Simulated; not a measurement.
## Electronic structure of KSb4F13 in real space

Input file:

```
crystal:
  lattice:
    - [-4.7892505961, 4.7892505961, 3.1880323734]
    - [4.7892505961, -4.7892505961, 3.1880323734]
    - [4.7892505961, 4.7892505961, -3.1880323734]
  atoms:
    - { symbol: K, position: [0.5, 0.5, 0.0] }
    - { symbol: Sb, position: [0.699865667, 0.0167790026, 0.7210848919] }
    - { symbol: Sb, position: [0.0212192249, 0.300134333, 0.3169133357] }
    - { symbol: Sb, position: [0.9832209974, 0.7043058892, 0.6830866643] }
    - { symbol: Sb, position: [0.2956941108, 0.9787807751, 0.2789151081] }
    - { symbol: F, position: [0.1272346449, 0.4639565275, 0.127796021] }
    - { symbol: F, position: [0.0005613761, 0.8727653551, 0.3367218827] }
    - { symbol: F, position: [0.5360434725, 0.6638394935, 0.6632781173] }
    - { symbol: F, position: [0.3361605065, 0.9994386239, 0.872203979] }
    - { symbol: F, position: [0.9149662608, 0.6882777659, 0.9317822069] }
    - { symbol: F, position: [0.25, 0.75, 0.5] }
    - { symbol: F, position: [0.0381670191, 0.4801186975, 0.7185892767] }
    - { symbol: F, position: [0.6804222576, 0.9618329809, 0.4419516784] }
    - { symbol: F, position: [0.5198813025, 0.2384705792, 0.5580483216] }
    - { symbol: F, position: [0.7615294208, 0.3195777424, 0.2814107233] }
    - { symbol: F, position: [0.756495559, 0.983184054, 0.0682177931] }
    - { symbol: F, position: [0.3117222341, 0.243504441, 0.226688495] }
    - { symbol: F, position: [0.016815946, 0.0850337392, 0.773311505] }
kpoints:
  mp_grid: { grid: [4, 4, 4] }
hamiltonian:
  xc: r2scan
  dispersion: rvv10
scf:
  occupations: { method: fermi_dirac, width: 0.02 }
relax:
  f_tol: 0.005
  cell: {}
output:
  write_density: true
  write_potential: true
  elf: true
  volumetric_format: npy
```

Below, planes, directions and counts refer to the conventional cell (a = 9.37 Å, b = 9.37 Å, c = 6.32 Å, α = 90.00°, β = 90.00°, γ = 90.00°).

The fields are those of the run's last geometry, not of the input's.

Space group I-4; a structure from a database of computed crystals, not necessarily the ambient phase; started from the database structure prototype, which need not be the ambient phase.

All numbers below come from DFT, r2SCAN+rVV10, plane waves, PAW.

The density is the valence pseudo-density of a PAW calculation; it isn't the true density close to the nuclei.

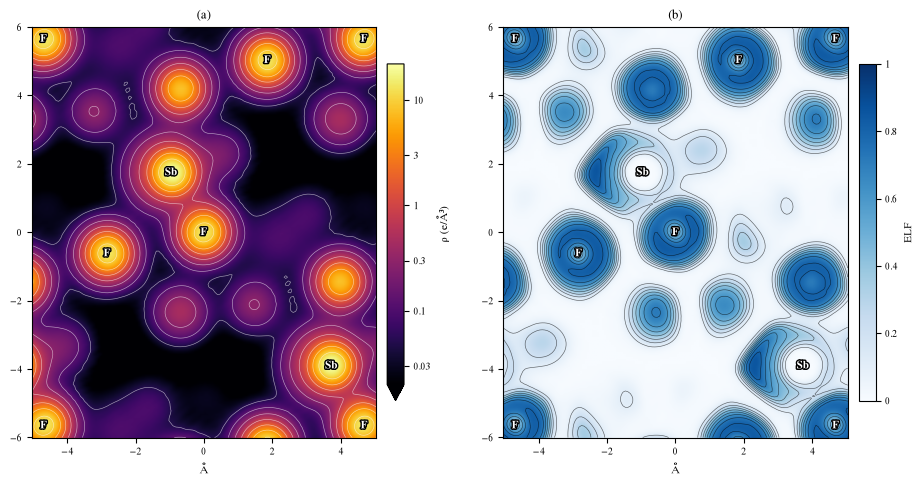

Figure 1. (a) valence charge density (pseudo); (b) electron localisation function on the (101) plane of the conventional cell.

Question: What does the map show?

Answer:
- The section cuts through Sb and F sites.
- Atoms just off the plane (F, 0.3 Å away) can leave unmarked features too.
- Between the atoms the lowest density in this plane is 0.004 e/Å³.

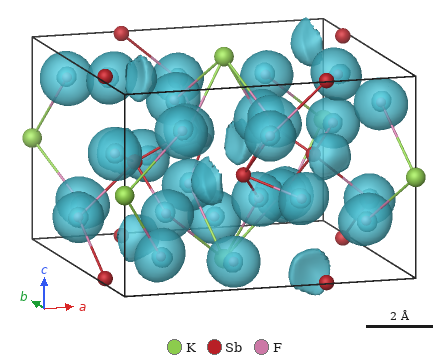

Figure 2. Isosurface of the electron localisation function at 0.7 (cyan), seen slightly off an axis. Only the valence region is drawn (cores and ρ < 0.01 e/Å³ removed). Sticks mark near contacts.

Question: What do the ELF domains correspond to?

Answer: The surface consists of eight lobes on Sb, pointing away from the bonds (lone pairs) and 26 regions wrapped around F (the valence shell of each), counted in one cell of 36 atoms. Regions shared between cells count once. Profiles from the grid: Sb–F (1.96 Å): the ELF peaks at about 0.75 in the valence shell of F, 0.6 Å from its nucleus, and is about 0.25 at the midpoint (no shared electron pair shows on this line). K–F (2.62 Å): the ELF is about 0.05 at the midpoint; a closed-shell, largely ionic contact.

Question: Does the calculation give a band gap?

Answer: It is gapped, with a Kohn–Sham gap of 5.2 eV on the k-point mesh, an upper bound to the gap of this method.

The r2SCAN+rVV10 relaxation behind this (18 atoms in its input) took 49 s on one NVIDIA H100 GPU, with 4 threads of AMD EPYC 7R13 (Zen 3). The host was shared, and the program was a development build.
